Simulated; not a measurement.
# NbN: the cost of one run

Computed with an electronic-structure code (DFT LDA, scalar-relativistic, plane waves, PAW, unless a step's input says otherwise).

1 further run of the same task is left out (it didn't finish).

**1. The starting structure**

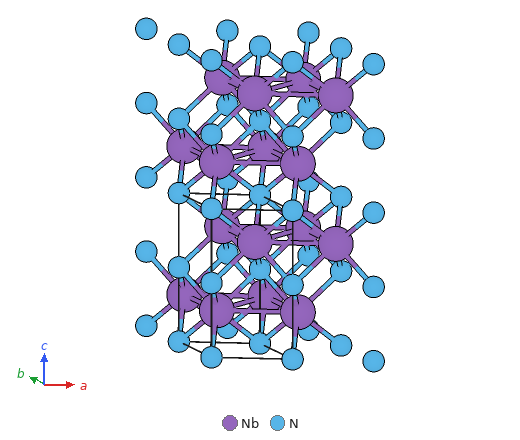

The starting structure, seen slightly off an axis (niobium purple, nitrogen blue). 2×2×2 cells are drawn. Atoms on the faces are drawn again on the opposite ones.

As a file:

```
Nb N
1.0
     2.94194    0.00000    0.00000
    -1.47097    2.54779    0.00000
     0.00000    0.00000    5.47657
Nb N
2 2
Direct
  0.33333 0.66667 0.25000
  0.66667 0.33333 0.75000
  0.00000 0.00000 0.00000
  0.00000 0.00000 0.50000
```

It is the result of an earlier relaxation at this level (volume 10.26 Å³/atom; gap on the mesh: none (metal)).

**2. Relaxing to 0.001 eV/Å, with the smearing for a metal**

Response functions are second derivatives at a minimum, so forces and stress are first brought close to zero on the mesh and occupations that the response runs use.

input.yaml

```yaml
crystal:
  lattice:
    - [2.9419359973, 0.0, 0.0]
    - [-1.4709679987, 2.54779131, 0.0]
    - [0.0, 0.0, 5.4765730222]
  atoms:
    - { symbol: Nb, position: [0.3333333333, 0.6666666667, 0.25] }
    - { symbol: Nb, position: [0.6666666667, 0.3333333333, 0.75] }
    - { symbol: "N", position: [0.0, 0.0, 0.0] }
    - { symbol: "N", position: [0.0, 0.0, 0.5] }
basis:
  ecutwfc: 420
kpoints:
  mp_grid: { grid: [18, 18, 8] }
hamiltonian:
  xc: lda
scf:
  occupations: { method: fermi_dirac, width: 0.15 }
output:
  forces: true
  stress: true
  eigenvalues: true
relax:
  adjacent_minimum: "off"
  f_tol: 0.001
  max_steps: 60
  cell: { stress_tol: 0.01 }
```

Run with:

```bash
$ dft run input.yaml --threads 1 --pin off --max-ram 3072MiB --backend cpu --events-out ev --progress --plain --runs-dir out
```

**Question.** How long does this run take on 1 thread of Intel Xeon at 2.50GHz (Skylake/Cascade Lake), shared host, and how much memory does it need?

About 79 s, with a peak of 0.45 GiB.
